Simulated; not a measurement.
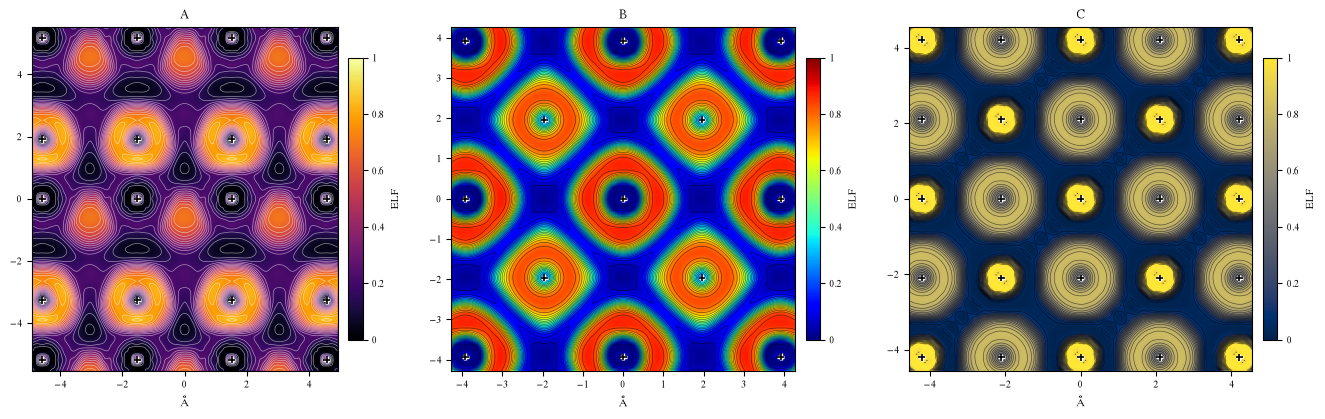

The electron localisation function of 3 systems, each on a plane through atoms (crosses mark nuclei in the plane).

Theory: DFT, PBE, plane waves, PAW.

System 1: LiF, the (001) plane of the conventional cell. Space group Fm-3m; started from the measured structure prototype, which need not be the ambient phase; changed on purpose from its base cell (hydrostatic strain +5.5%); computed pressure about −6 GPa in this cell.

System 2: GaN, the (010) plane of the conventional cell. Space group P6₃mc; started from the measured structure prototype, which need not be the ambient phase; changed on purpose from its base cell (biaxial xy strain -4.2%); computed pressure about 27 GPa in this cell.

System 3: BaO, the (001) plane of the conventional cell. Space group I4/mmm; started from the measured structure prototype, which need not be the ambient phase; changed on purpose from its base cell (uniaxial z strain +3.0%).

```
Ba O
1.0
     2.77194   -2.77194    0.00000
     2.77194    2.77194    0.00000
     0.00000    0.00000    5.70743
Ba O
2 2
Cartesian
  0.0000 0.0000 0.0000
  2.7719 0.0000 2.8537
  2.7719 0.0000 0.0000
  0.0000 0.0000 2.8537
```

### Match each panel to its system.

Panel A is system 2, GaN: the plane holds Ga and N. Ga–N (1.91 Å): the ELF peaks at about 0.85 in the valence shell of N, 0.6 Å from its nucleus, and is about 0.50 at the midpoint. Panel B is system 3, BaO: the plane holds Ba and O. Ba–O (2.77 Å): the ELF is about 0.15 at the midpoint: an ionic contact with no shared pair. Panel C is system 1, LiF: the plane holds Li and F. Li–F (2.10 Å): the ELF peaks at about 0.80 in the valence shell of F, 0.6 Å from its nucleus, and is about 0.40 at the midpoint; a largely ionic contact.

Run times: 3 timed runs behind this (PBE single point; inputs of 2 to 4 atoms) took 0.42 to 2.7 s of wall time each, on 4 threads of Arm Neoverse V1. Launch command: `dft run input.yaml --threads 4 --pin off --max-ram 5529MiB --backend cpu --events-out ev --progress --plain --runs-dir out`. The hosts were shared, so the times are rough. The program was a development build.
